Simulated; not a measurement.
# Calculations on Si

## 1. Scan

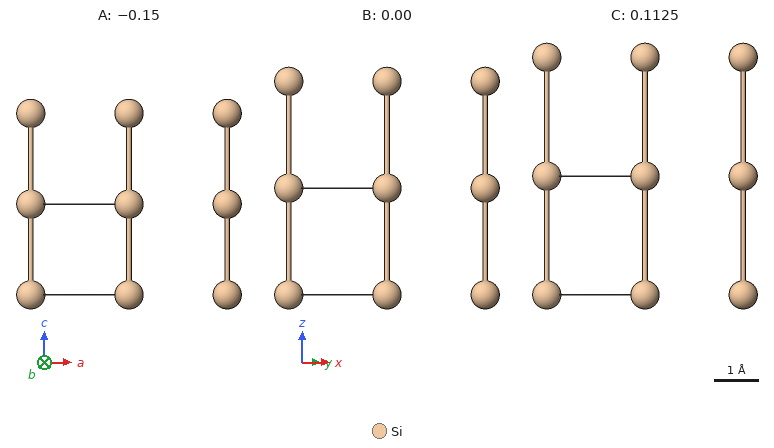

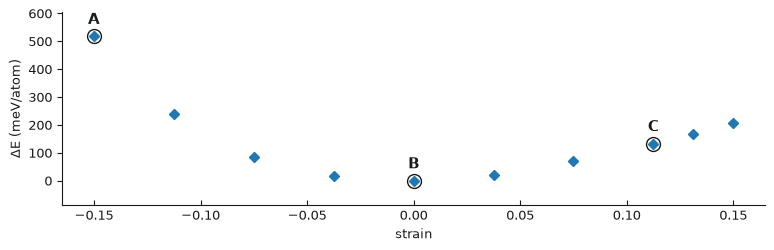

A scan of crystalline Si (P6/mmm): the cell is strained along z alone, with the atoms kept at their fractional coordinates. x, y and z are the Cartesian axes of the input. The lettered frames are marked on the plot. The picture is a ball-and-stick view of the cell of the calculation, repeated 2 × 3 × 2 with one cell outlined, seen along the b axis.

These are results of DFT LDA, scalar-relativistic, plane waves, PAW, not measurements. Settings: plane-wave cutoff 420 eV; k-point mesh 24 × 24 × 20; occupations gaussian; smearing width 0.15 eV; no spin polarisation. Energies (free energies at the smearing named) are counted from the cell as listed in its source, which wasn't relaxed.

Question: Read off the main features of the energy profile.

Answer: The lowest computed point lies at the strain 0.00 (0 meV/atom). The unrelaxed reference is under a pressure of −0.8 GPa, which tilts the curve. The distortion keeps the space group P6/mmm. At the strain −0.15 the cell of the drawing goes c 2.466 → 2.096 Å.

## 2. Scan

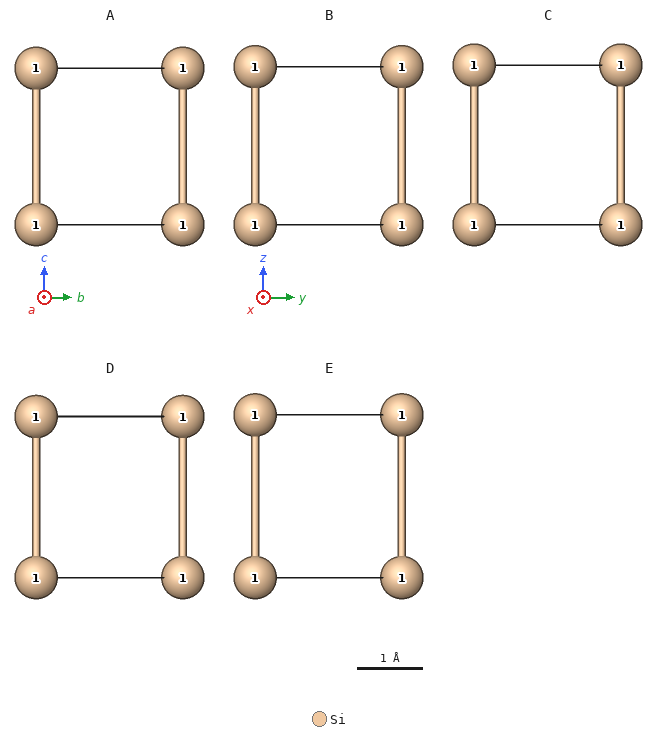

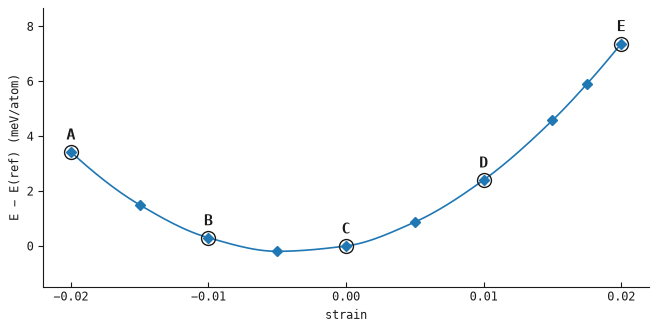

Solid Si (P6/mmm): the cell is strained along z alone, with the atoms kept at their fractional coordinates. x, y and z are the Cartesian axes of the input. The lettered frames are marked on the plot. A ball-and-stick model of the cell of the calculation, seen along the a axis.

The calculation used DFT LDA, scalar-relativistic, plane waves, PAW. Set-up: plane-wave cutoff 420 eV; k-point mesh 24 × 24 × 20; occupations gaussian; smearing width 0.15 eV; no spin polarisation. Energies (free energies at the smearing named) are counted from the cell as listed in its source, which wasn't relaxed.

> Describe the profile.

Of the computed points the lowest is at the strain −0.005, −0.19 meV/atom. At the ends of the scan the energy is 3.43 meV/atom (−0.02) and 7.37 meV/atom (0.02). The unrelaxed reference is under a pressure of −0.8 GPa, which tilts the curve. The distortion keeps the space group P6/mmm. At the strain −0.02 the cell of the drawing goes c 2.466 → 2.417 Å.

## 3. Energy map

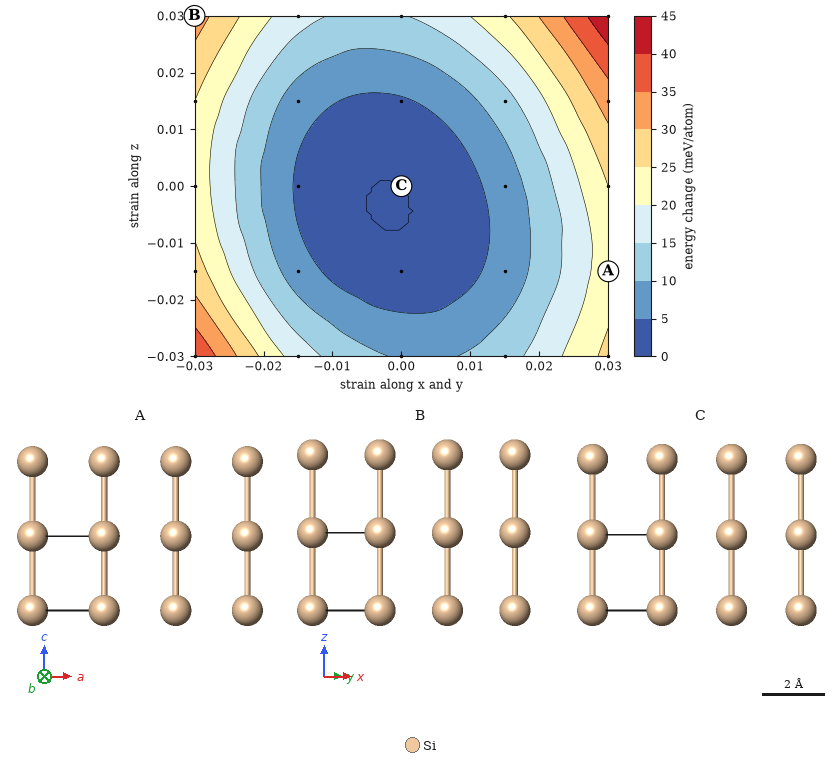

Solid Si (P6/mmm): the cell is strained equally along x and y and separately along z, with the atoms kept at their fractional coordinates. x, y and z are the Cartesian axes of the input. The map is interpolated between the computed points (dots). The lettered frames are marked on it. A ball-and-stick model of the cell of the calculation, repeated 3 × 3 × 2 with one cell outlined, seen along the b axis.

Computed with DFT LDA, scalar-relativistic, plane waves, PAW. Settings: plane-wave cutoff 420 eV; k-point mesh 24 × 24 × 20; occupations gaussian; smearing width 0.15 eV; no spin polarisation. Energies (free energies at the smearing named) are counted from the cell as listed in its source, which wasn't relaxed.

Where is the lowest point of the map, and what else does it tell?

Answer. In pairs of (strain along x and y; strain along z): the lowest computed point lies at (0.000, 0.000) (0.0 meV/atom), the highest at (0.030, 0.030) (44.2 meV/atom). The valley is tilted: raising the in-plane strain is made harder by raising the strain along z (cross term 0.17 of the geometric mean of the two curvatures). Over the ranges scanned the energy rises more along the first axis, the in-plane strain. The pressure runs from −8.9 GPa at (0.030, 0.030) to 11.8 GPa at (−0.030, −0.030). The frames lie at A (0.030, −0.015): 22.7 meV/atom, B (−0.030, 0.030): 32.3 meV/atom, C (0.000, 0.000): 0.0 meV/atom.

## 4. Energy map

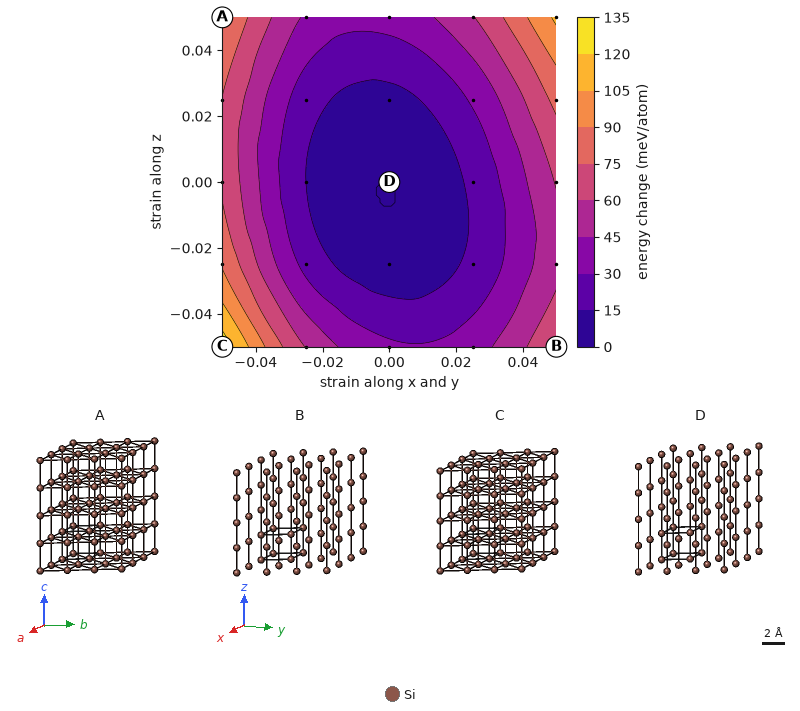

Energy scan for crystalline Si (P6/mmm), in which the cell is strained equally along x and y and separately along z, with the atoms kept at their fractional coordinates. x, y and z are the Cartesian axes of the input. The map is interpolated between the computed points (dots). The lettered frames are marked on it. The picture is a ball-and-stick view of the cell of the calculation, repeated 3 × 3 × 4 with one cell outlined, seen slightly off an axis.

Computed with DFT LDA, scalar-relativistic, plane waves, PAW. (plane-wave cutoff 420 eV; k-point mesh 24 × 24 × 20; occupations gaussian; smearing width 0.15 eV; no spin polarisation). Energies (free energies at the smearing named) are counted from the cell as listed in its source, which wasn't relaxed.

What does the map show?

In pairs of (strain along x and y; strain along z): the lowest computed point lies at (0.000, 0.000) (0.0 meV/atom), the highest at (−0.050, −0.050) (128.3 meV/atom). The valley is tilted: raising the in-plane strain is made harder by raising the strain along z (cross term 0.18 of the geometric mean of the two curvatures). Over the ranges scanned the energy rises more along the first axis, the in-plane strain. The pressure runs from −12.4 GPa at (0.050, 0.050) to 23.8 GPa at (−0.050, −0.050). The frames lie at A (−0.050, 0.050): 90.6 meV/atom, B (0.050, −0.050): 73.1 meV/atom, C (−0.050, −0.050): 128.3 meV/atom, D (0.000, 0.000): 0.0 meV/atom.

Time and hardware: 67 of the runs behind this (LDA single point) needed 7.6 to 17 s of wall time each (median 9.9 s), on one thread of Intel Xeon at 2.5 GHz (Skylake/Cascade Lake). Launch command: `dft run input.yaml --threads 1 --pin off --max-ram 2560MiB --backend cpu --events-out ev --progress --plain --runs-dir out`. The hosts were shared with other jobs. The program was a development build.
